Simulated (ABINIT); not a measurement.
Geometry relaxation of TiTe2

- system: TiTe2 (3 atoms in the cell)
- method: Kohn-Sham DFT of a periodic cell, PBE with D3(BJ), JTH PAW PBE v2.0, no spin polarisation (ABINIT 10.8.3)

The structure derives from an entry of the Crystallography Open Database. The input holds or restrains some coordinates.

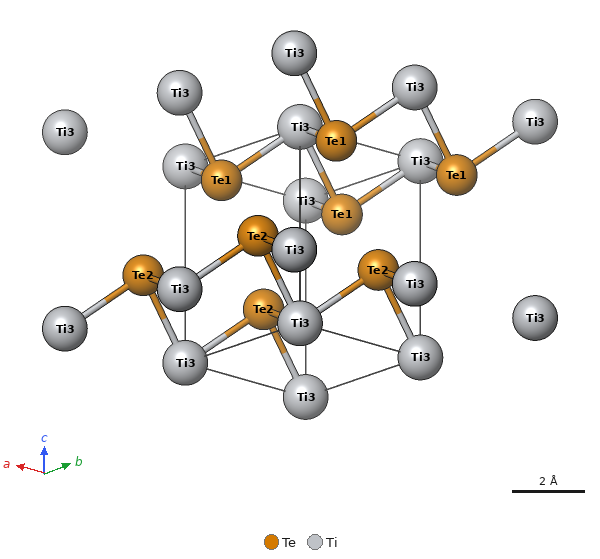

Fig. 1: The structure as given in the input (ball-and-stick view of the cell of the calculation, repeated 2 × 2 × 1, seen at an oblique angle; atoms are numbered from 1 in the order of the input). An atom can appear more than once, as a periodic image.

The input:
```python
import json, os
import numpy as np
from ase.constraints import FixSymmetry
from ase.optimize import BFGS
from ase.filters import FrechetCellFilter
from ase.units import GPa
from ase.calculators.mixing import SumCalculator
from dftd3.ase import DFTD3
from ase.calculators.abinit import Abinit, AbinitProfile
from ase import Atoms

atoms = Atoms(['Te', 'Te', 'Ti'],
              cell=[[3.777, 0.0, 0.0], [-1.8885, 3.2709779501, 0.0], [0.0, 0.0, 6.498]],
              scaled_positions=[[0.3333333333, 0.6666666667, 0.7372], [0.6666666667, 0.3333333333, 0.2628], [0.0, 0.0, 0.0]],
              pbc=True)

profile = AbinitProfile(command='abinit', pp_paths=[os.path.abspath('pseudos')])
params = dict(
    pps='pawxml', xc='PBE',
    chksymtnons=0,
    tolsym=1e-05,
    ecut=408.1708,
    pawecutdg=816.3416,
    pawxcdev=0,
    kptopt=1,
    ngkpt=[8, 8, 4],
    nshiftk=1,
    shiftk=[0.0, 0.0, 0.0],
    ixc=11,
    nband=16,
    occopt=3,
    tsmear=0.05,
    nstep=100,
    tolvrs=1e-09,
    prtwf=0,
    prtden=0,
    ecutsm=0.5,
)

atoms.calc = SumCalculator([Abinit(profile=profile, directory='run', **params), DFTD3(method='pbe', damping='d3bj')])
atoms.set_constraint(FixSymmetry(atoms, symprec=1e-4))
opt = BFGS(FrechetCellFilter(atoms), trajectory='opt.traj')
converged = opt.run(fmax=0.03, steps=30)
print('converged', converged)
print('cell (A)', np.round(atoms.cell[:], 5).tolist())
energy = atoms.get_potential_energy()
forces = atoms.get_forces()
stress = atoms.get_stress()
print(f'energy {energy:.6f} eV')
print('forces (eV/A)')
print(np.round(forces, 5))
print('stress (GPa, Voigt, tension positive)', np.round(stress / GPa, 4))
json.dump(dict(energy=energy, forces=forces.tolist(), stress=stress.tolist(), cell=atoms.cell.tolist(), frac=atoms.get_scaled_positions(wrap=False).tolist()), open('results.json', 'w'))
```

File abinit.in:
```
chksymtnons 0
ecut 408.1708 eV
ecutsm 0.5
ixc 11
kptopt 1
natom 3
nband 16
ngkpt
8 8 4
nshiftk 1
nsppol 1
nstep 100
occopt 3
pawecutdg 816.3416 eV
pawxcdev 0
prtden 0
prtwf 0
shiftk
0.0 0.0 0.0
tolsym 1e-05
tolvrs 1e-09
tsmear 0.05 eV
#Definition of the unit cell
acell
1.00000000000000 1.00000000000000 1.00000000000000 Angstrom
rprim
3.71641407417614 -0.00000000000000 0.00000000000000
-1.85820703708807 3.21850899921856 0.00000000000000
-0.00000000000000 -0.00000000000000 6.35917982664467
chkprim 0 # Allow non-primitive cells
#Definition of the atom types
ntypat 2
znucl 22 52
#Enumerate different atomic species
typat
 2 2 1
pseudos "./pseudos/Ti.GGA_PBE-JTH.xml,
./pseudos/Te.GGA_PBE-JTH.xml"
#Definition of the atoms
xcart
-0.00000000035115 4.05473369491246 8.75859135593241
3.51150238484821 2.02736684755760 3.25851690137317
-0.00000000035115 0.00000000020274 0.00000000000000
chkexit 1 # abinit.exit file in the running directory terminates after the current SCF
```

Hardware: 1 thread of AMD EPYC 7571, 176 GiB of memory available, shared host.

Launched with:
```bash
python run.py
```

Output:
```
Step          Energy          fmax
BFGS:    0    -2052.372572        0.331350
BFGS:    1    -2052.376717        0.288537
BFGS:    2    -2052.391191        0.262919
BFGS:    3    -2052.392981        0.244901
BFGS:    4    -2052.400973        0.058040
BFGS:    5    -2052.401159        0.066035
BFGS:    6    -2052.401270        0.075931
BFGS:    7    -2052.401568        0.079014
BFGS:    8    -2052.402085        0.058795
BFGS:    9    -2052.402396        0.023172
converged True
cell (A) [[3.71641, -0.0, 0.0], [-1.85821, 3.21851, 0.0], [-0.0, -0.0, 6.35918]]
energy -2052.402396 eV
forces (eV/A)
[[ 0.       0.       0.01159]
 [-0.       0.      -0.01159]
 [ 0.       0.       0.     ]]
stress (GPa, Voigt, tension positive) [0.1346 0.1346 0.1464 0.     0.     0.    ]
```

Trajectory as extended XYZ (Å, eV, eV/Å), 10 frames, from step=0 to step=9:
```
3
Lattice="3.7770 0.0000 0.0000 -1.8885 3.2710 0.0000 0.0000 0.0000 6.4980" Properties=species:S:1:pos:R:3:forces:R:3 step=0 energy=-2052.37257
Te    0.0000    2.1807    4.7903    0.0000   0.0000  -0.0372
Te    1.8885    1.0903    1.7077    0.0000   0.0000   0.0372
Ti    0.0000    0.0000    0.0000    0.0000   0.0000   0.0000
3
Lattice="3.7710 0.0000 0.0000 -1.8855 3.2658 0.0000 0.0000 0.0000 6.4901" Properties=species:S:1:pos:R:3:forces:R:3 step=1 energy=-2052.37672
Te    0.0000    2.1772    4.7840    0.0000   0.0000  -0.0688
Te    1.8855    1.0886    1.7061    0.0000   0.0000   0.0688
Ti    0.0000    0.0000    0.0000    0.0000   0.0000   0.0000
3
Lattice="3.7275 0.0000 0.0000 -1.8638 3.2281 0.0000 0.0000 0.0000 6.4348" Properties=species:S:1:pos:R:3:forces:R:3 step=2 energy=-2052.39119
Te    0.0000    2.1521    4.7354    0.0000   0.0000  -0.2655
Te    1.8638    1.0760    1.6995    0.0000   0.0000   0.2655
Ti    0.0000    0.0000    0.0000    0.0000   0.0000   0.0000
3
Lattice="3.7227 0.0000 0.0000 -1.8613 3.2239 0.0000 0.0000 0.0000 6.4304" Properties=species:S:1:pos:R:3:forces:R:3 step=3 energy=-2052.39298
Te    0.0000    2.1493    4.7275    0.0000   0.0000  -0.2475
Te    1.8613    1.0746    1.7028    0.0000   0.0000   0.2475
Ti    0.0000    0.0000    0.0000    0.0000   0.0000   0.0000
3
Lattice="3.6975 0.0000 0.0000 -1.8488 3.2022 0.0000 0.0000 0.0000 6.4097" Properties=species:S:1:pos:R:3:forces:R:3 step=4 energy=-2052.40097
Te    0.0000    2.1348    4.6772    0.0000   0.0000  -0.0180
Te    1.8488    1.0674    1.7325    0.0000   0.0000   0.0180
Ti    0.0000    0.0000    0.0000    0.0000   0.0000   0.0000
3
Lattice="3.7019 0.0000 0.0000 -1.8510 3.2060 0.0000 0.0000 0.0000 6.4124" Properties=species:S:1:pos:R:3:forces:R:3 step=5 energy=-2052.40116
Te    0.0000    2.1373    4.6805    0.0000   0.0000  -0.0104
Te    1.8510    1.0687    1.7319    0.0000   0.0000   0.0104
Ti    0.0000    0.0000    0.0000    0.0000   0.0000   0.0000
3
Lattice="3.7050 0.0000 0.0000 -1.8525 3.2086 0.0000 0.0000 0.0000 6.4107" Properties=species:S:1:pos:R:3:forces:R:3 step=6 energy=-2052.40127
Te    0.0000    2.1391    4.6791    0.0000   0.0000  -0.0015
Te    1.8525    1.0695    1.7316    0.0000   0.0000   0.0015
Ti    0.0000    0.0000    0.0000    0.0000   0.0000   0.0000
3
Lattice="3.7101 0.0000 0.0000 -1.8551 3.2131 0.0000 0.0000 0.0000 6.4006" Properties=species:S:1:pos:R:3:forces:R:3 step=7 energy=-2052.40157
Te    0.0000    2.1420    4.6705    0.0000   0.0000   0.0109
Te    1.8551    1.0710    1.7301    0.0000   0.0000  -0.0109
Ti    0.0000    0.0000    0.0000    0.0000   0.0000   0.0000
3
Lattice="3.7152 0.0000 0.0000 -1.8576 3.2175 0.0000 0.0000 0.0000 6.3793" Properties=species:S:1:pos:R:3:forces:R:3 step=8 energy=-2052.40209
Te    0.0000    2.1450    4.6522    0.0000   0.0000   0.0175
Te    1.8576    1.0725    1.7271    0.0000   0.0000  -0.0175
Ti    0.0000    0.0000    0.0000    0.0000   0.0000   0.0000
3
Lattice="3.7164 0.0000 0.0000 -1.8582 3.2185 0.0000 0.0000 0.0000 6.3592" Properties=species:S:1:pos:R:3:forces:R:3 step=9 energy=-2052.40240
Te    0.0000    2.1457    4.6348    0.0000   0.0000   0.0116
Te    1.8582    1.0728    1.7243    0.0000   0.0000  -0.0116
Ti    0.0000    0.0000    0.0000    0.0000   0.0000   0.0000
```

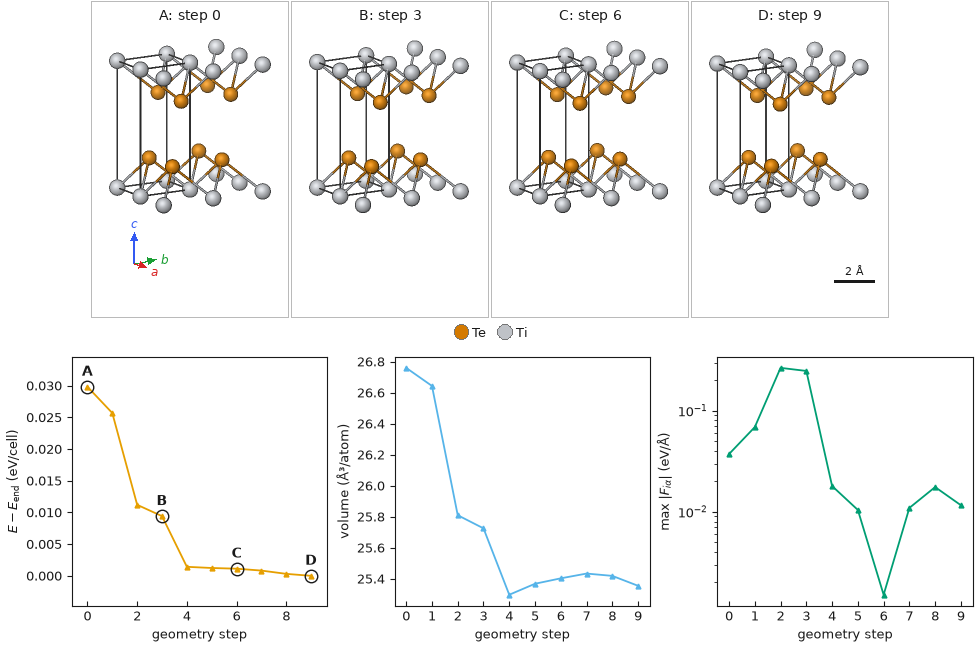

Fig. 2: Frames of the restrained relaxation (ball-and-stick view of the cell of the calculation, repeated 2 × 2 × 1, seen slightly off an axis) above the curves, on which the letters mark them (steps are counted from 0).

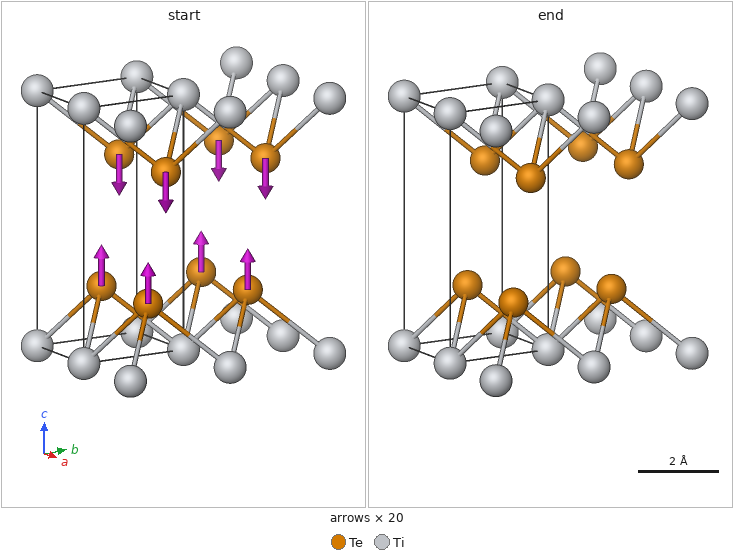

Fig. 3: Before (left) and after (right) the restrained relaxation, at one scale (ball-and-stick view of the cell of the calculation, repeated 2 × 2 × 1, seen slightly off an axis). The pink arrows give the displacements (without the part carried along by the change of the cell), magnified 20 times. Over 9 geometry steps the energy falls by 29.8 meV per cell of the calculation. The largest force component goes from 0.037 to 0.012 eV/Å. The largest moves relative to the cell, 0.053 Å, are those of Te1 and Te2. Ti stays in place. The volume changes by −5.3 %, with a = b 3.777 → 3.716 Å (−1.6 %), c 6.498 → 6.359 Å (−2.1 %). Distances before and after: Te1–Ti3 2.770 → 2.753 Å. The space group stays P-3m1 (No. 164). (Atoms are counted from 1 in the order of the input.)

Results in brief:

```tsv
quantity	value
outcome	converged under the restraints of the input
space group (tolerance 0.01 Å)	P-3m1 (164)
electrons treated	24
free energy	−2052.4022 eV
dispersion energy	−1.5558 eV
gap on the k-point mesh	none (metallic)
pressure	−0.14 GPa
final volume	76.06 Å³
largest force (length of the vector) at the end, held atoms and coordinates included	0.012 eV/Å
final cell	a = 3.716 Å, b = 3.716 Å, c = 6.359 Å, α = 90.00°, β = 90.00°, γ = 120.00°
wall time	11 min
peak memory	0.13 GiB
```
